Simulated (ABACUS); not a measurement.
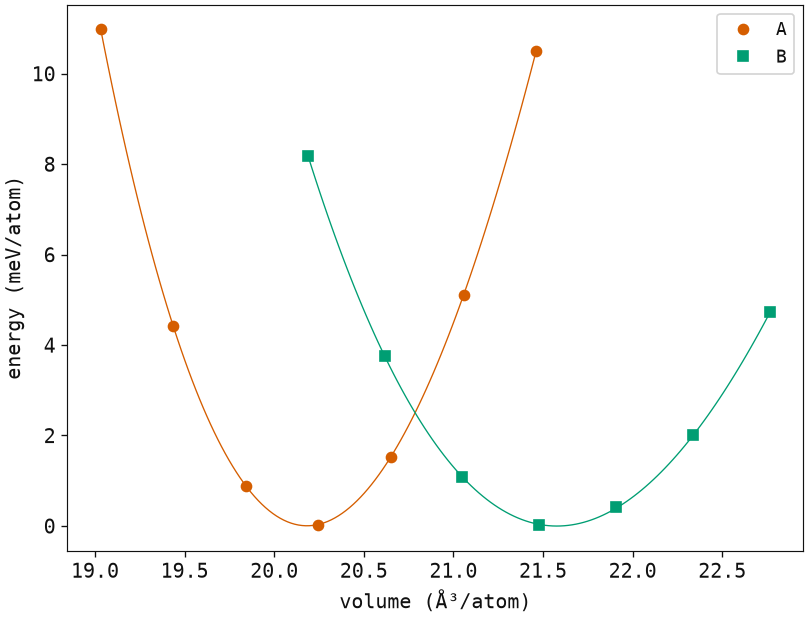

The figure compares two calculations of the energy against volume, each curve from its own zero. The first is for AgCl, space group Pm-3m (No. 221).

The cell holds 2 atoms.

Computed with ABACUS 3.10.1: DFT in plane waves or numerical atomic orbitals with pseudopotentials, no spin polarisation; energies at scaled volumes of the given cell, shape and fractions fixed, counted from the fit's minimum, third-order Birch-Murnaghan fit. Level: PBE.

```json
{"setting": "k mesh", "value": "8×8×8"}
{"setting": "occupations", "value": "Fermi–Dirac"}
{"setting": "smearing width", "value": "0.05 eV"}
{"setting": "potentials", "value": "PseudoDojo NC SR 0.4.1 PBE standard"}
{"setting": "wave cutoff", "value": "1116 eV"}
{"setting": "density cutoff", "value": "4463 eV"}
{"setting": "program settings", "value": "basis pw"}
```

In the second, Ag is replaced by Na on all its sites, which gives NaCl in the same structure. The second calculation uses wave cutoff 1210.907 eV.

Which of A and B is the second calculation, and what did the change do?

Answer. B. The equilibrium volume rises from 20.18 to 21.58 Å³/atom (+6.9 %) and the bulk modulus falls from 47.3 to 25.7 GPa (−46 %).

V0 and the bulk modulus come from third-order Birch–Murnaghan fits.

Timing: 16 timed runs behind this (PBE equation of state; inputs of 2 atoms) took 3.9 to 40 s of wall time each (median 5.4 s), on 4 MPI ranks of Intel Xeon 6975P-C (Granite Rapids). Launch command: `OMP_NUM_THREADS=1 mpirun -np 4 abacus > log`. The hosts were shared with other jobs.
